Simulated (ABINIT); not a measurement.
**WS$_{2}$: geometry relaxation (part 4 of 4)**

The same run, continued: WS$_{2}$ (R3m, 3 atoms in the cell); Kohn-Sham DFT of a periodic cell, r2SCAN, JTH PAW PBE v2.0 (ABINIT 10.8.3); cutoff 653.07 eV, 7×7×7 k-mesh, fermi-dirac of 0.05 eV. The structure derives from an entry of the Crystallography Open Database. The run did not end well.

Geometry of the input (Å; fractional positions):
```
1.5790  0.9116  6.1633
-1.5790  0.9116  6.1633
0.0000  -1.8233  6.1633
W  0.0000  0.0000  0.0000
S  0.5810  0.5810  0.5810
S  0.7503  0.7503  0.7503
```

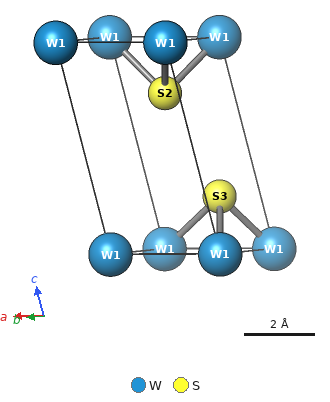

The geometry at step 4 of the log (ball-and-stick view of the reduced cell, seen at an oblique angle; atoms are numbered from 1 in the order of the input).

Trajectory as extended XYZ (Å, eV, eV/Å), 8 frames, from step=0 to step=7:
```
3
Lattice="1.5790 0.9116 6.1633 -1.5790 0.9116 6.1633 0.0000 -1.8233 6.1633" Properties=species:S:1:pos:R:3:forces:R:3 step=0 energy=-1156.01114
W     0.0000    0.0000    0.0000    0.0000   0.0000  -0.6183
S     0.0000    0.0000   10.7427    0.0000   0.0000   0.3274
S     0.0000    0.0000   13.8730    0.0000   0.0000   0.2909
3
Lattice="1.5847 0.9149 6.1779 -1.5847 0.9149 6.1779 0.0000 -1.8299 6.1779" Properties=species:S:1:pos:R:3:forces:R:3 step=1 energy=-1155.74483
W     0.0000    0.0000   -0.0993    0.0000   0.0000   4.2657
S     0.0000    0.0000   10.8206    0.0000   0.0000  -2.3027
S     0.0000    0.0000   13.9525    0.0000   0.0000  -1.9630
3
Lattice="1.5792 0.9117 6.1638 -1.5792 0.9117 6.1638 0.0000 -1.8235 6.1638" Properties=species:S:1:pos:R:3:forces:R:3 step=2 energy=-1156.01306
W     0.0000    0.0000   -0.0019    0.0000   0.0000  -0.5220
S     0.0000    0.0000   10.7444    0.0000   0.0000   0.2847
S     0.0000    0.0000   13.8749    0.0000   0.0000   0.2373
3
Lattice="1.5793 0.9118 6.1641 -1.5793 0.9118 6.1641 0.0000 -1.8236 6.1641" Properties=species:S:1:pos:R:3:forces:R:3 step=3 energy=-1156.01432
W     0.0000    0.0000   -0.0033    0.0000   0.0000  -0.4505
S     0.0000    0.0000   10.7457    0.0000   0.0000   0.2525
S     0.0000    0.0000   13.8763    0.0000   0.0000   0.1980
3
Lattice="1.5806 0.9126 6.1674 -1.5806 0.9126 6.1674 0.0000 -1.8251 6.1674" Properties=species:S:1:pos:R:3:forces:R:3 step=4 energy=-1156.01943
W     0.0000    0.0000   -0.0142    0.0000   0.0000   0.0982
S     0.0000    0.0000   10.7585    0.0000   0.0000  -0.0152
S     0.0000    0.0000   13.8877    0.0000   0.0000  -0.0831
3
Lattice="1.5811 0.9129 6.1687 -1.5811 0.9129 6.1687 0.0000 -1.8257 6.1687" Properties=species:S:1:pos:R:3:forces:R:3 step=5 energy=-1156.02003
W     0.0000    0.0000   -0.0149    0.0000   0.0000   0.1341
S     0.0000    0.0000   10.7620    0.0000   0.0000  -0.0388
S     0.0000    0.0000   13.8900    0.0000   0.0000  -0.0953
3
Lattice="1.6143 0.9320 6.2589 -1.6143 0.9320 6.2589 0.0000 -1.8640 6.2589" Properties=species:S:1:pos:R:3:forces:R:3 step=6 energy=-1155.95734
W     0.0000    0.0000   -0.0543    0.0000   0.0000   2.0257
S     0.0000    0.0000   10.9926    0.0000   0.0000  -1.2784
S     0.0000    0.0000   14.0591    0.0000   0.0000  -0.7474
3
Lattice="1.5879 0.9168 6.1875 -1.5879 0.9168 6.1875 0.0000 -1.8335 6.1875" Properties=species:S:1:pos:R:3:forces:R:3 step=7 energy=-1156.02860
W     0.0000    0.0000   -0.0158    0.0000   0.0000   0.1729
S     0.0000    0.0000   10.8058    0.0000   0.0000  -0.0969
S     0.0000    0.0000   13.9221    0.0000   0.0000  -0.0760
```

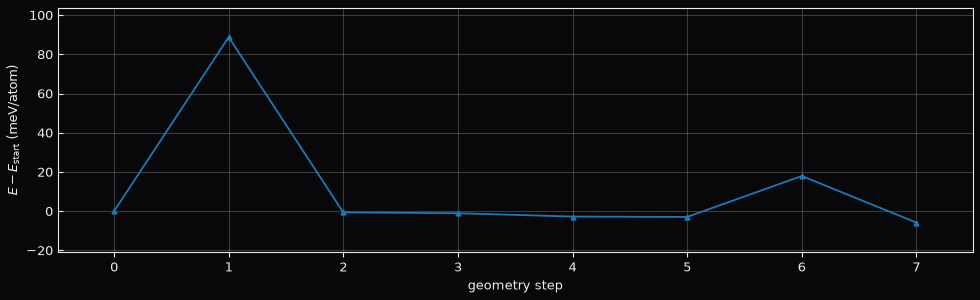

Progress of the relaxation, step by step (steps are counted from 0).

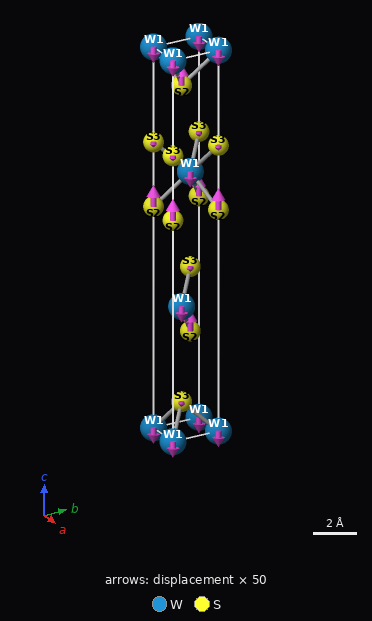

The starting structure with the displacements (without the part carried along by the change of the cell) as pink arrows, magnified 50 times (ball-and-stick view of the cell 3 times as large as that of the calculation, set on its symmetry axes, seen slightly off an axis). The run was cut off at its time limit before it had confirmed the relaxation, so the last structure need not be the relaxed one. S2 moves most relative to the cell: 0.021 Å. By element the largest moves are S 0.021 Å, W 0.016 Å. The drawn cell changes as follows: a = b 3.158 → 3.176 Å (+0.6 %), c 18.490 → 18.562 Å (+0.4 %); the volume changes by +1.5 %. Among the contacts that change: W1–S3 2.391 → 2.409 Å, W1–S2 2.415 → 2.403 Å. The space group stays R3m (No. 160). After 7 geometry steps the energy has fallen by 5.8 meV per atom. The largest force component goes from 0.62 to 0.17 eV/Å. (Atoms are counted from 1 in the order of the input.)

Outcome:

| quantity | value |
| --- | --- |
| outcome | stopped at the time limit |
| space group (tolerance 0.01 Å) | R3m (160) |
| electrons treated | 26 |
| free energy | −1156.0286 eV |
| gap on the k-point mesh | 1.27 eV |
| pressure | 1.88 GPa |
| final volume | 54.04 Å³ |
| largest force (length of the vector) at the end | 0.173 eV/Å |
| final cell | a = 6.453 Å, b = 6.453 Å, c = 6.453 Å, α = 28.49°, β = 28.49°, γ = 28.49° |

Diagnosis:

The run was cut off by its time limit, so the output is incomplete.

Hardware: 4 MPI ranks of Intel Xeon Platinum 8259CL (Skylake/Cascade Lake). The host was shared with other jobs.
